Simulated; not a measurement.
CoO. A set of calculations on one system.

Space group Fm-3m; the calculation finds a residual pressure of about −19 GPa at this fixed cell; spin-polarised. It comes out metallic at this level (no Hubbard term), which in such compounds can be an artefact. Net moment 2.9 μB in the 2-atom cell of the calculation; not all magnetic orders were tried.

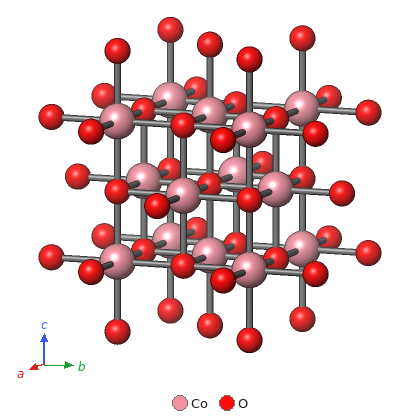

The conventional cell.

```yaml
crystal:
  lattice:
    - [4.26300, 0.00000, 0.00000]
    - [0.00000, 4.26300, 0.00000]
    - [0.00000, 0.00000, 4.26300]
  atoms:
    - { symbol: Co, position: [0.00000, 0.00000, 0.00000] }
    - { symbol: Co, position: [0.50000, 0.50000, 0.00000] }
    - { symbol: Co, position: [0.50000, 0.00000, 0.50000] }
    - { symbol: Co, position: [0.00000, 0.50000, 0.50000] }
    - { symbol: O, position: [0.50000, 0.00000, 0.00000] }
    - { symbol: O, position: [0.00000, 0.50000, 0.00000] }
    - { symbol: O, position: [0.00000, 0.00000, 0.50000] }
    - { symbol: O, position: [0.50000, 0.50000, 0.50000] }
```

Method: DFT LDA, scalar-relativistic, plane waves, PAW.

Core electrons are frozen (PAW), so the maps are meaningful between the atoms, not at the nuclei.

### 1. Bonding charge

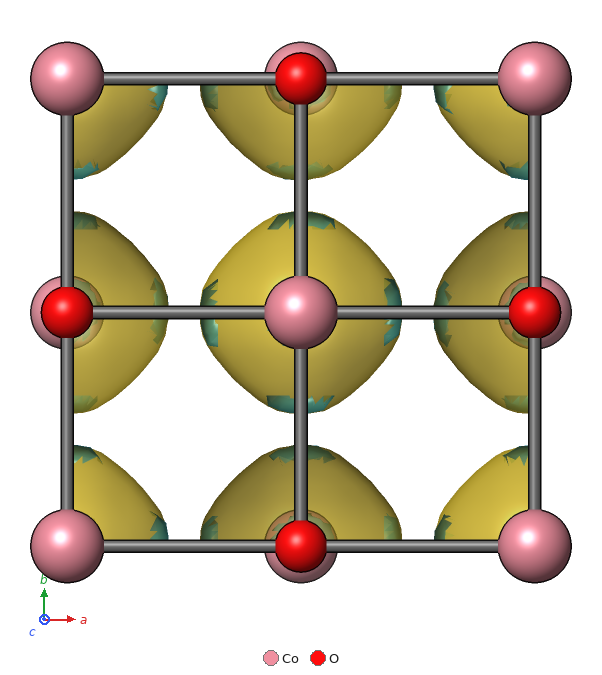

Density of the crystal less the sum of free-atom densities: yellow surfaces at +0.05 and cyan ones at −0.05 e/Å³, in the conventional cell seen along the c axis (the regions close to the nuclei are left out). Cores are masked to 0.8 Å (Co) and 0.6 Å (O).

Where does charge go when the atoms form this crystal?

Co–O (2.13 Å): Δρ is about zero at the midpoint, so little or no bond charge builds up halfway.
Co–Co (3.01 Å): Δρ is −0.03 e/Å³ at the midpoint.
Over the whole cell, outside the masked cores, the largest gain, 0.1 e/Å³, lies 0.7 Å from an oxygen nucleus, and the largest loss lies at the edge of the masked core of Co.
In all about 0.20 e an atom is rearranged against the free atoms.
Bader charges: Co +1.18 and O −1.18 e.

### 2. States by energy

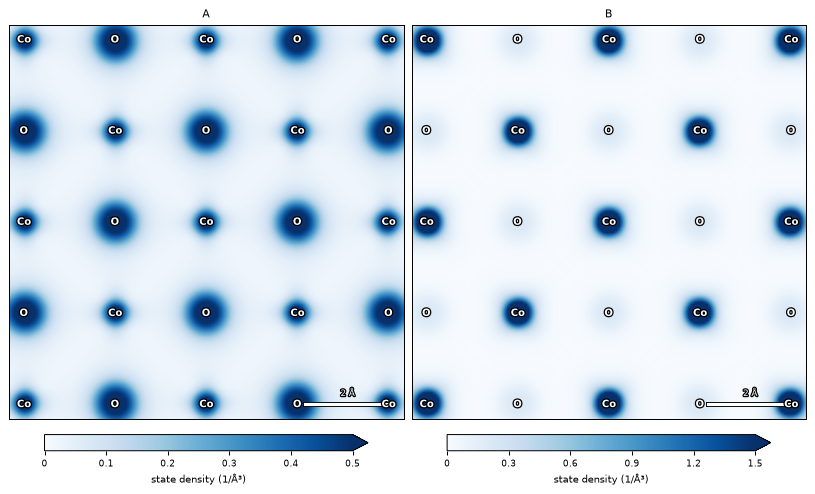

CoO: densities of the states in two energy windows, on the (100) plane of the conventional cell.

The windows, about the Fermi level, are −8.4 to −5.6 eV and −1.2 to 0.0 eV. Which panel shows which?

Panel A: −8.4 to −5.6 eV, the lower third of the occupied valence band, mainly O 2p (65 %) and Co 3d (25 %).
Panel B: −1.2 to 0.0 eV, the filled states just under the Fermi level, mainly Co 3d (80 %) and O 2p (15 %).
The characters are Löwdin shares on a minimal set of atomic orbitals.

### 3. Change of volume

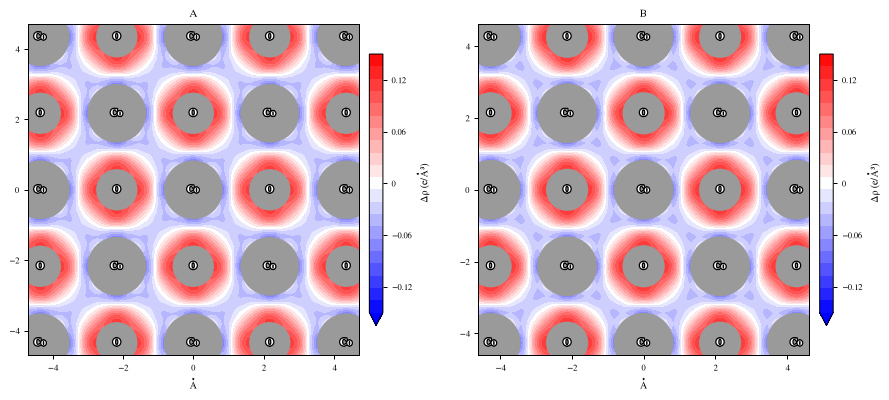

CoO: deformation density on the (100) plane of the conventional cell at two volumes, with the same fractional coordinates and one colour scale. Grey discs cover the cores. Panel A has 106 % of the volume of panel B.

How do bonds, bonding charge and pressure respond to this change of volume?

From B to A, Co–O goes from 2.13 to 2.17 Å, and Δρ at its midpoint stays at about zero.
- The pressure is −19 GPa in B and −26 GPa in A.
- Bader charges in B: Co +1.18 and O −1.18 e; in A: Co +1.19 and O −1.19 e.
- The rearranged charge is 0.20 e an atom in B and 0.20 e in A.
- The net moment is 2.92 μB a cell in B and 3.00 μB in A.

### 4. Moving an atom

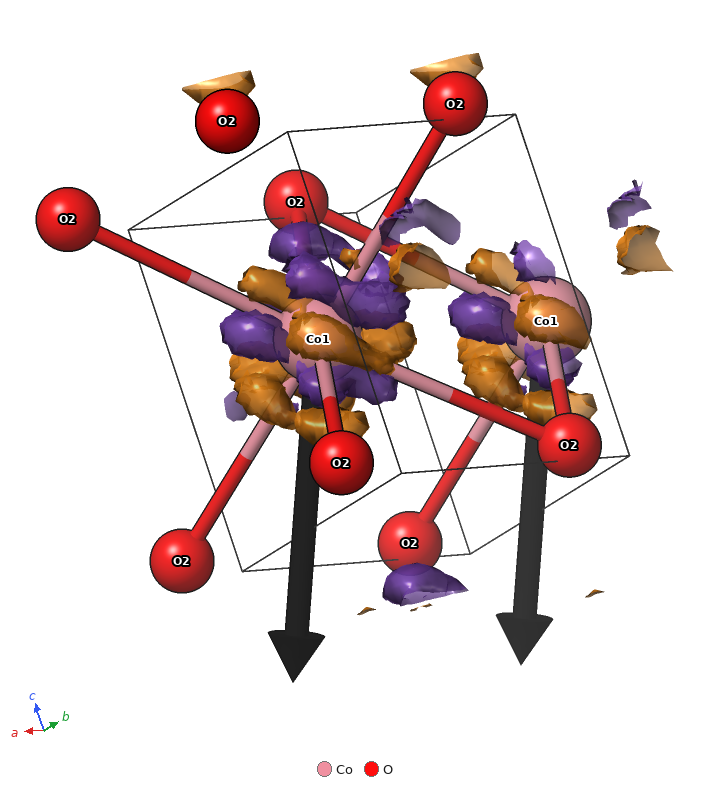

Co1 was moved by 0.05 Å roughly along [1 0 −2] in the axes of the cell drawn (arrow, not to scale). Change of the density less the rigid motion of the neutral atom's own density: orange surfaces at +0.02 and purple ones at −0.02 e/Å³, in the cell of the calculation (origin moved) seen at an oblique angle.

Describe the electronic response.

About 0.04 e is rearranged in the cell. Outside the cores the largest gain lies at the edge of the masked core of Co, and the largest loss lies there too, on other sides.

How much does the computed force on the atom change?

The force on it changes by 0.05 eV/Å along the move, in its direction: the position is unstable to this sublattice shift.

### 5. Doping

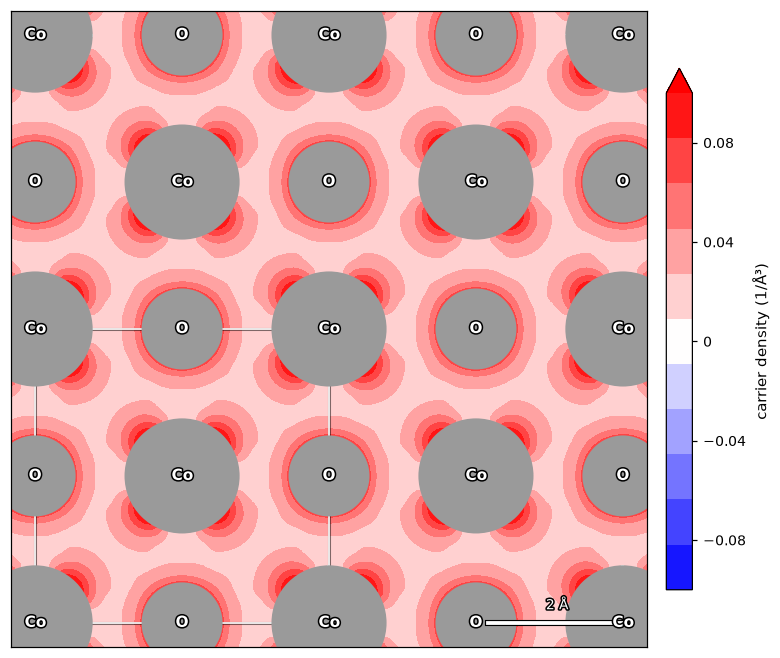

Where the extra electron sits when 0.5 electron is added to the 2-atom cell of the calculation (uniform compensating background, atoms fixed); the change of density for each carrier, counted positive where the carrier is: a map on the (100) plane of the conventional cell, with grey discs over the atomic cores. Cores are masked to 0.8 Å (Co) and 0.6 Å (O).

On which atoms does the carrier sit?

Summed over atomic cells sized by the Bader volumes, the added electron divides as Co about 65 % and O about 35 %; the most favoured element is Co, which fills 45 % of the volume. Over the whole cell, outside the cores, it is densest at the edge of the masked core of Co. The counter-flow of charge adds up to under 0.1 e for each carrier. These are shares of the net change, screening included; the states that take the carrier can be more concentrated. This is very heavy doping, far beyond the dilute limit. The cell's moment goes from 2.92 to 2.46 μB.

### 6. Putting it together

Charge passes from Co (Pauling electronegativity 1.88) to O (3.44), the direction that the scale predicts; the Bader charges fall short of whole formal charges, as they usually do. The two pressures give a mean stiffness −ΔP/Δln V of about 119 GPa over this range, with the atoms held at their fractional positions.

Run times: 17 s (base cell), 6.2 s (state densities), 11 s (scaled cell), 71 s (moved atom) and 10 s (electron), on 2 threads of Intel(R) Xeon(R) Platinum 8259CL CPU @ 2.50GHz (Skylake/Cascade Lake), on a shared host.
